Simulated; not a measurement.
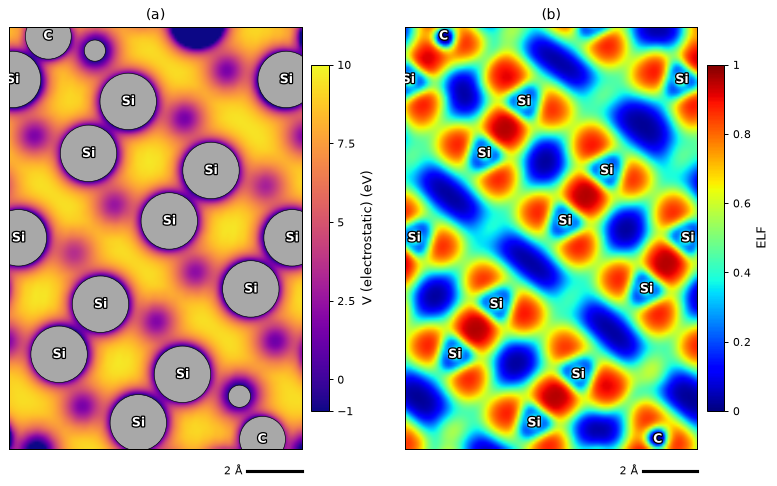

Figure 1: Si47C (cell with a defect). (a) electrostatic potential energy of an electron; (b) ELF on the (11̄0) plane of the calculation cell. Grey discs cover the atomic cores in the potential map.

Computed with DFT PBE, scalar-relativistic, plane waves, PAW.

The calculation's input:

```
crystal:
  lattice:
    - [7.7025612697, 1.0e-10, -6.3650227274]
    - [-3.8512806348, -6.6706137338, -6.3650227274]
    - [-3.8512806349, 6.6706137337, -6.3650227274]
  atoms:
    - { symbol: C, position: [0.1456896866, 0.4790230199, 0.3123563532] }
    - { symbol: Si, position: [0.3123563532, 0.6456896866, 0.9790230199] }
    - { symbol: Si, position: [0.9790230199, 0.3123563532, 0.6456896866] }
    - { symbol: Si, position: [0.8123563532, 0.6456896866, 0.4790230199] }
    - { symbol: Si, position: [0.4790230199, 0.3123563532, 0.1456896866] }
    - { symbol: Si, position: [0.6456896866, 0.4790230199, 0.8123563532] }
    - { symbol: Si, position: [0.3123563532, 0.1456896866, 0.4790230199] }
    - { symbol: Si, position: [0.9790230199, 0.8123563532, 0.1456896866] }
    - { symbol: Si, position: [0.1456896866, 0.9790230199, 0.8123563532] }
    - { symbol: Si, position: [0.6456896866, 0.9790230199, 0.3123563532] }
    - { symbol: Si, position: [0.8123563532, 0.1456896866, 0.9790230199] }
    - { symbol: Si, position: [0.4790230199, 0.8123563532, 0.6456896866] }
    - { symbol: Si, position: [0.1456896866, 0.3123563532, 0.9790230199] }
    - { symbol: Si, position: [0.3123563532, 0.4790230199, 0.6456896866] }
    - { symbol: Si, position: [0.9790230199, 0.1456896866, 0.3123563532] }
    - { symbol: Si, position: [0.8123563532, 0.4790230199, 0.1456896866] }
    - { symbol: Si, position: [0.4790230199, 0.1456896866, 0.8123563532] }
    - { symbol: Si, position: [0.6456896866, 0.3123563532, 0.4790230199] }
    - { symbol: Si, position: [0.3123563532, 0.9790230199, 0.1456896866] }
    - { symbol: Si, position: [0.9790230199, 0.6456896866, 0.8123563532] }
    - { symbol: Si, position: [0.1456896866, 0.8123563532, 0.4790230199] }
    - { symbol: Si, position: [0.6456896866, 0.8123563532, 0.9790230199] }
    - { symbol: Si, position: [0.8123563532, 0.9790230199, 0.6456896866] }
    - { symbol: Si, position: [0.4790230199, 0.6456896866, 0.3123563532] }
    - { symbol: Si, position: [0.0209769801, 0.3543103134, 0.1876436468] }
    - { symbol: Si, position: [0.1876436468, 0.5209769801, 0.8543103134] }
    - { symbol: Si, position: [0.8543103134, 0.1876436468, 0.5209769801] }
    - { symbol: Si, position: [0.6876436468, 0.5209769801, 0.3543103134] }
    - { symbol: Si, position: [0.3543103134, 0.1876436468, 0.0209769801] }
    - { symbol: Si, position: [0.5209769801, 0.3543103134, 0.6876436468] }
    - { symbol: Si, position: [0.1876436468, 0.0209769801, 0.3543103134] }
    - { symbol: Si, position: [0.8543103134, 0.6876436468, 0.0209769801] }
    - { symbol: Si, position: [0.0209769801, 0.8543103134, 0.6876436468] }
    - { symbol: Si, position: [0.5209769801, 0.8543103134, 0.1876436468] }
    - { symbol: Si, position: [0.6876436468, 0.0209769801, 0.8543103134] }
    - { symbol: Si, position: [0.3543103134, 0.6876436468, 0.5209769801] }
    - { symbol: Si, position: [0.0209769801, 0.1876436468, 0.8543103134] }
    - { symbol: Si, position: [0.1876436468, 0.3543103134, 0.5209769801] }
    - { symbol: Si, position: [0.8543103134, 0.0209769801, 0.1876436468] }
    - { symbol: Si, position: [0.6876436468, 0.3543103134, 0.0209769801] }
    - { symbol: Si, position: [0.3543103134, 0.0209769801, 0.6876436468] }
    - { symbol: Si, position: [0.5209769801, 0.1876436468, 0.3543103134] }
    - { symbol: Si, position: [0.1876436468, 0.8543103134, 0.0209769801] }
    - { symbol: Si, position: [0.8543103134, 0.5209769801, 0.6876436468] }
    - { symbol: Si, position: [0.0209769801, 0.6876436468, 0.3543103134] }
    - { symbol: Si, position: [0.5209769801, 0.6876436468, 0.8543103134] }
    - { symbol: Si, position: [0.6876436468, 0.8543103134, 0.5209769801] }
    - { symbol: Si, position: [0.3543103134, 0.5209769801, 0.1876436468] }
  host:
    lattice:
      - [3.8512806348, 0.0, 0.0]
      - [-1.9256403174, 3.3353068669, 0.0]
      - [0.0, 0.0, 6.3650227274]
    atoms:
      - { symbol: Si, position: [0.3333333333, 0.6666666667, 0.0629309403] }
      - { symbol: Si, position: [0.6666666667, 0.3333333333, 0.5629309403] }
      - { symbol: Si, position: [0.3333333333, 0.6666666667, 0.4370690597] }
      - { symbol: Si, position: [0.6666666667, 0.3333333333, 0.9370690597] }
basis:
  ecutwfc: 420
  xc_grid: 2
kpoints:
  mp_grid: { grid: [2, 2, 2], shift: [0.5, 0.5, 0.5] }
hamiltonian:
  xc: pbe
scf:
  occupations: { method: gaussian, width: 0.02 }
output:
  forces: true
  stress: false
  eigenvalues: true
  charged_corrections:
    defect_position: [0.14568969, 0.47902302, 0.31235635]
    epsilon: [[12.6179, 0.0, 0.0], [0.0, 12.6179, 0.0], [0.0, 0.0, 13.7065]]
  write_density: true
  write_potential: true
  elf: true
  volumetric_format: npy
relax:
  adjacent_minimum: "off"
  f_tol: 0.025
  max_steps: 45
```

Command:

```sh
dft run input.yaml --threads 4 --pin off --max-ram 6144MiB --backend cpu --events-out ev --progress --plain --runs-dir out
```

The fields are those of the relaxed geometry.

### What do the fields say about this system?

The section cuts through C and Si sites. Atoms just off the plane (Si, 0.9 Å away) can leave unmarked features too. Si–Si (2.37 Å): the ELF peaks at about 0.95 between the atoms; a shared electron pair. Si–Si (2.39 Å): the ELF peaks at about 0.95 between the atoms; a shared electron pair. Outside the cores the potential energy rises away from the atoms and is highest about 2.2 Å from the nearest atoms; its zero is arbitrary.

### Does the calculation make it a metal, or give it a gap?

It is gapped, with a Kohn–Sham gap of 0.91 eV on the k-point mesh, an upper bound to the gap of this method.

Time and hardware: the PBE relaxation behind this (48 atoms in its input) took 88 s of wall time on 4 threads of Arm Neoverse V1, with a peak memory of 1.6 GiB. The machine was shared, so the time is rough. The program was a development build.
